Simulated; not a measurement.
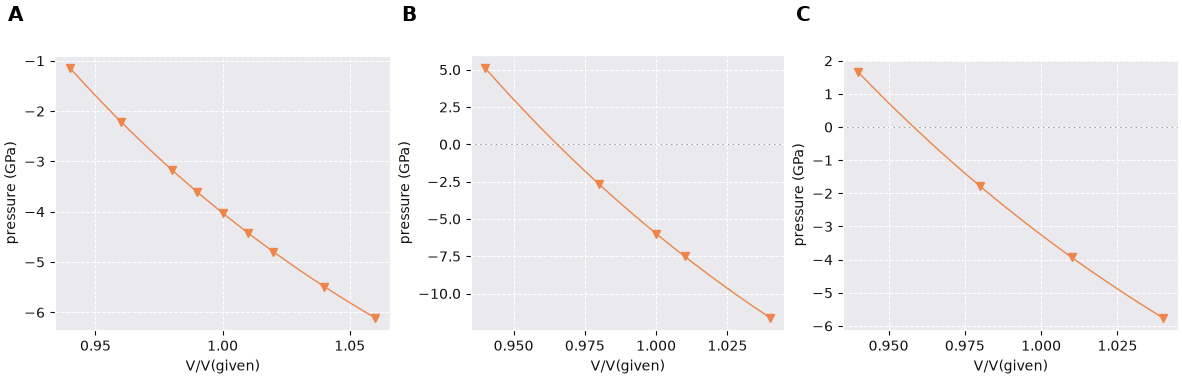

Each panel shows the pressure against V/V(given) for one of these solids: LaZn, Pm-3m (No. 221), 26.4 Å³/atom; MgS, Fm-3m (No. 225), 17.6 Å³/atom; YN, Fm-3m (No. 225), 14.5 Å³/atom.

Method: periodic Kohn-Sham DFT of a crystal at fixed atoms, scaled to the stated factor times the given cell; pressure positive in compression, energy less spherical unpolarised free atoms. Level: LDA.

Q: Match the panels to the solids.

A: A is LaZn (pressure from −6.109 GPa to −1.146 GPa); B is YN (pressure from −11.6 GPa to 5.1 GPa); C is MgS (pressure from −5.762 GPa to 1.661 GPa).

For LaZn, limits of the calculation: no spin-orbit coupling on heavy atoms; the volumes run don't bracket the minimum of the energy, so any equilibrium value is extrapolated.

For YN, limits of the calculation: PAW files made with PBE; small gap, it may come from the mesh.

Run times: 18 timed runs behind this (inputs of 2 atoms) needed 2 to 16 s of wall time each (median 7.6 s), on one thread of Arm Neoverse V1 or Arm Neoverse V2. The hosts were shared, and the program was a development build.
